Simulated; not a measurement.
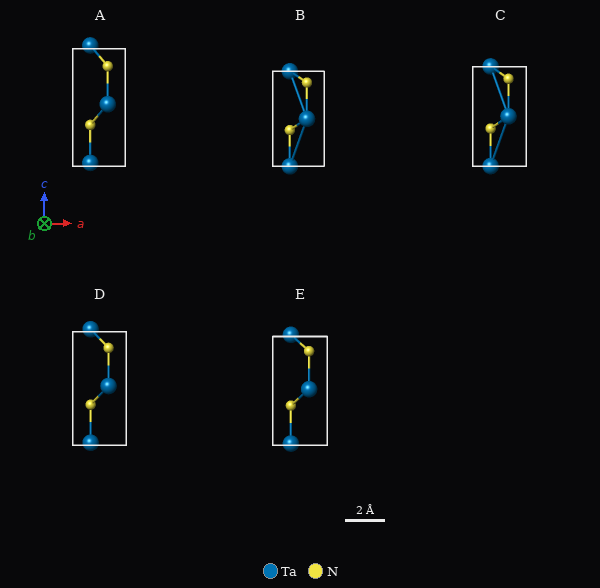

5 geometries from one relaxation of solid TaN (set up in P6_3mc) (coarse preliminary run), in shuffled order. A ball-and-stick model of the cell of the calculation, seen along the b axis.

Case: the second end member.

All numbers below come from DFT PBE, scalar-relativistic, plane waves, PAW. Set-up: plane-wave cutoff 420 eV; k-point mesh 6 × 6 × 4; occupations gaussian; smearing width 0.1 eV; no spin polarisation; cell and atoms relaxed; force threshold 0.05 eV/Å; at most 80 steps.

Question: Put them in the order of the run, from the start to the converged end.

Answer: B, C, E, D, A. They are steps 0, 1, 3, 4, 12, at +4.923 eV per cell of the calculation, +1.867 eV per cell of the calculation, +0.450 eV per cell of the calculation, +0.250 eV per cell of the calculation relative to the last. The largest moves relative to the cell, 0.18 Å, are those of Ta and N atoms. By element the largest moves are Ta 0.18 Å, N 0.18 Å. The drawn cell changes as follows: a = b 3.079 → 3.150 Å (+2.3 %), c 4.936 → 6.105 Å (+23.7 %); the volume changes by +29.4 %. Among the contacts that change: Ta–Ta 3.042 → 3.553 Å, N–Ta 1.872 → 2.113 Å, N–Ta 1.883 → 1.976 Å, Ta–Ta 3.079 → 3.150 Å. Among the angles between lasting bonds that change: Ta–N–Ta 110.7° → 96.4°, Ta–N–Ta 108.2° → 120.6°. The space group stays P6_3mc (No. 186). Over 10 accepted moves (12 points after the start) the energy falls by 4.923 eV per cell of the calculation. The largest force component goes from 1.3 to 0.0061 eV/Å. Pressure: 123.97 GPa at the start and 0.07 GPa at the end. At 2 points the geometry stayed and the basis and grid were re-selected for the new cell (energy shift of 0.187 eV per cell of the calculation at most each time). Cost: 9.4 s on 4 threads of Arm Neoverse V1 (shared host), peak memory 0.37 GiB.
